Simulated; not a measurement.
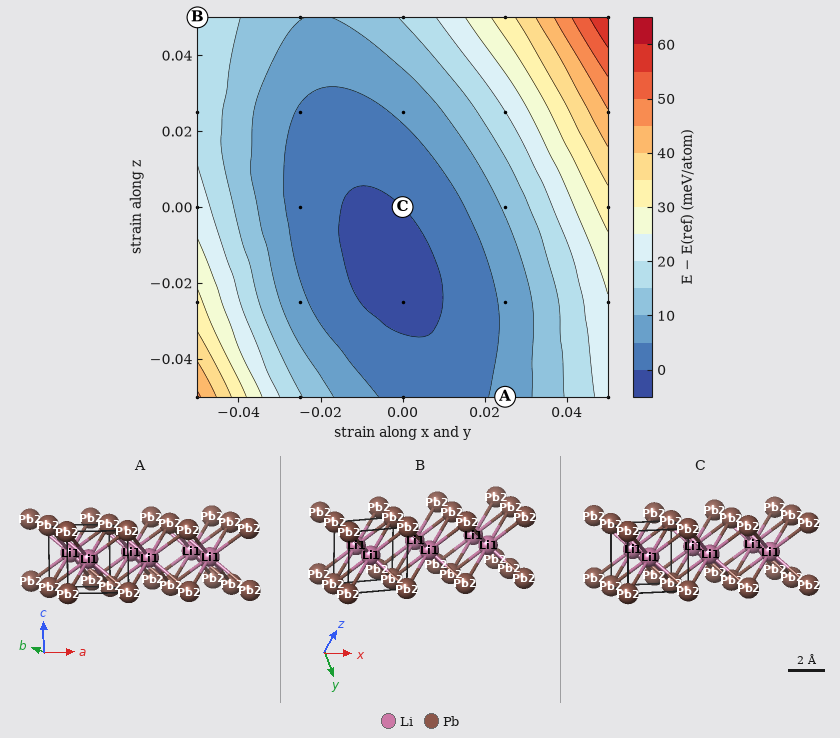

Energy scan for solid LiPb (R-3m), in which the cell is strained equally along x and y and separately along z, with the atoms kept at their fractional coordinates. x, y and z are the Cartesian axes of the input. The map is interpolated between the computed points (dots). The lettered frames are marked on it. Style: ball-and-stick. Shown: the cell of the calculation, repeated 3 × 2 × 1 with one cell outlined, slightly off an axis.

The calculation used DFT PBEsol, scalar-relativistic, plane waves, PAW. Settings: plane-wave cutoff 420 eV; k-point mesh 12 × 12 × 12; occupations gaussian; smearing width 0.15 eV; no spin polarisation. Energies (free energies at the smearing named) are counted from the cell as listed in its source, which wasn't relaxed.

Question: Describe the energy landscape.

Answer: In pairs of (strain along x and y; strain along z): the lowest computed point lies at (0.000, −0.025) (−1.2 meV/atom), the highest at (0.050, 0.050) (60.1 meV/atom). The valley is tilted: raising the in-plane strain is made harder by raising the strain along z (cross term 0.45 of the geometric mean of the two curvatures). Over the ranges scanned the energy rises more along the first axis, the in-plane strain. The pressure runs from −4.2 GPa at (0.050, 0.050) to 6.3 GPa at (−0.050, −0.050). The frames lie at A (0.025, −0.050): 6.6 meV/atom, B (−0.050, 0.050): 19.3 meV/atom, C (0.000, 0.000): 0.0 meV/atom.

Run times: 25 of the runs behind this (PBEsol single point; inputs of 2 atoms) took 6.1 to 20 s of wall time each (median 10 s), on one thread of Arm Neoverse N1 or Arm Neoverse V1. Launch command: `dft run input.yaml --threads 1 --pin off --max-ram 2560MiB --backend cpu --events-out ev --progress --plain --runs-dir out`. The hosts were shared with other jobs. The program was a development build.
